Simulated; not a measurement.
System: Sc₂C (a slab or sheet, periodic in two directions).

Starting cell:
```yaml
crystal:
  lattice:
    - [3.28420, 0.00000, 0.00000]
    - [-1.64210, 2.84420, 0.00000]
    - [0.00000, 0.00000, 30.92320]
  atoms:
    - { symbol: Sc, position: [0.33333, 0.66667, 0.46058] }
    - { symbol: C, position: [0.00000, 0.00000, 0.50000] }
    - { symbol: Sc, position: [0.66667, 0.33333, 0.53942] }
```

How it was computed, with an electronic-structure code: a free-standing sheet under strain in its plane, atoms relaxed at each strain, energy counts from the given unstrained cell, the sheet is isolated along c, plane waves with PAW datasets, Γ-centred k mesh. Level: PBE with D3(BJ), no spin polarisation.

wave cutoff 420 eV; k mesh 15×15×1; occupations Gaussian; smearing width 0.1 eV; boundary isolated; strain kind along y.

Describe the result: the energy change against strain. The strain takes the values −2, 0, 2, 5 %.

The energy rises on both sides of the starting structure, which is therefore the lowest of these points. The energy change is 11.24 meV/cell at strain −2 % and 65.96 meV/cell at 5 %; the lowest computed point is at strain 0 % (0.00 meV/cell), and no other minimum shows among the points.

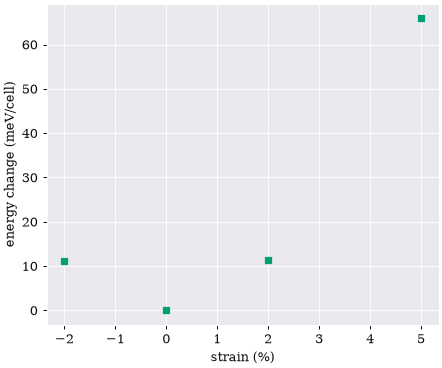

Note: xc potential rough in thin density.

Wall time of the runs with 3 atoms in the input: PBE+D3(BJ) cell relaxation, 57 s; PBE+D3(BJ) relaxation (3 runs), 76 to 86 s each. They ran on one thread (processor not recorded). Launch command: `dft run input.yaml --threads 1 --pin off --max-ram 3072MiB --backend cpu --events-out ev --progress --plain --runs-dir out`. This isn't a like-for-like benchmark. The program was a development build.
